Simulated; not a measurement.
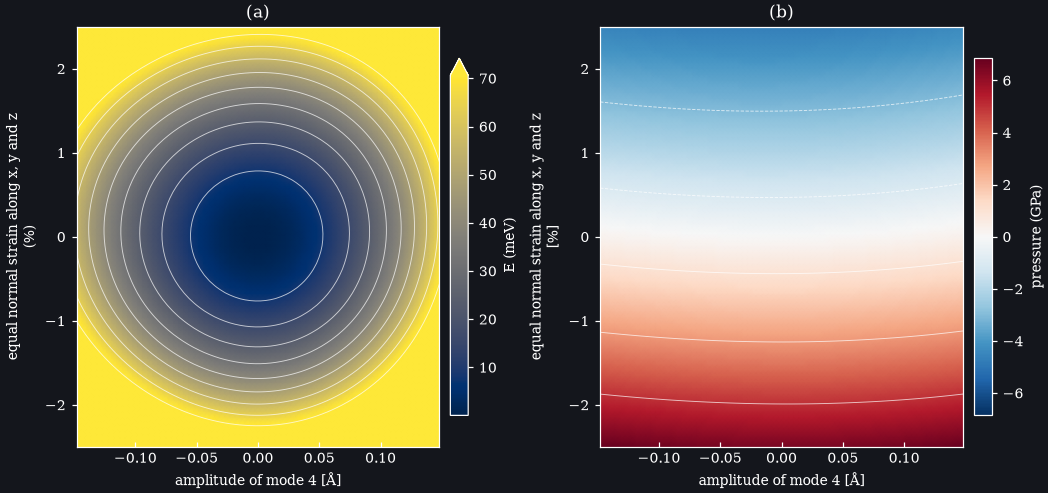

CaAlSiH (P3m1, No. 156; 4 atoms in the cell). The energy is mapped over a normal mode and a strain (zone-centre modes of the 4-atom cell of this scan) (x along [1 0 0], y along [1 2 0], z along [0 0 1] of the conventional cell). First axis: amplitude of mode 4 (189 cm⁻¹), largest displacement in the unstrained cell. Second axis: equal normal strain along x, y and z. Nothing is relaxed (the pattern is fixed in fractional coordinates). The scan uses an 11 × 7 grid. Points are written as (first, second). Energies are in meV per cell, from the lowest grid point. The band gap closes in part of the range. The calculation used DFT LDA, scalar-relativistic, plane waves, PAW. Settings: cutoff 520 eV, k-mesh 9×9×8 in the order of the run's cell vectors, gaussian smearing 0.03 eV, no spin polarisation.

Panel (a) is the energy; panel (b) is the computed pressure, in GPa.

Drawn: a smooth colour map with a few white contour lines, one colour for all values above the top of the scale. Between grid points the surface is interpolated.

### How does the pressure vary over the map, and what is it at the lowest grid point?

It runs from −4.7 GPa at (−0.030 Å, 2.50 %) to 6.9 GPa at (−0.148 Å, −2.50 %). At the lowest grid point, (0.000 Å, 0.00 %), it is 0.0 GPa.

| second ↓, first → | −0.148 | −0.118 | −0.089 | −0.059 | −0.030 | 0.000 | 0.030 | 0.059 | 0.089 | 0.118 | 0.148 |
| --- | --- | --- | --- | --- | --- | --- | --- | --- | --- | --- | --- |
| 2.50 | −4.5 | −4.6 | −4.7 | −4.7 | −4.7 | −4.7 | −4.7 | −4.6 | −4.6 | −4.5 | −4.4 |
| 1.67 | −3.1 | −3.2 | −3.3 | −3.3 | −3.3 | −3.3 | −3.3 | −3.2 | −3.2 | −3.1 | −3.0 |
| 0.83 | −1.5 | −1.6 | −1.7 | −1.7 | −1.7 | −1.7 | −1.7 | −1.7 | −1.6 | −1.5 | −1.4 |
| 0.00 | 0.3 | 0.2 | 0.1 | 0.0 | 0.0 | 0.0 | 0.0 | 0.1 | 0.1 | 0.2 | 0.3 |
| −0.83 | 2.2 | 2.1 | 2.0 | 2.0 | 1.9 | 1.9 | 2.0 | 2.0 | 2.1 | 2.2 | 2.3 |
| −1.67 | 4.4 | 4.3 | 4.2 | 4.2 | 4.1 | 4.1 | 4.1 | 4.2 | 4.2 | 4.3 | 4.4 |
| −2.50 | 6.9 | 6.7 | 6.6 | 6.6 | 6.5 | 6.5 | 6.5 | 6.5 | 6.6 | 6.7 | 6.8 |

Time and hardware: the run behind this (4 atoms in its input) took 6 min of wall time on one thread of Intel Xeon 6975P-C (Granite Rapids). The command was `dft run input.yaml --threads 1 --pin off --max-ram 2048MiB --backend cpu --events-out ev --progress --plain --runs-dir out`. The host was shared with other jobs. The program was a development build.
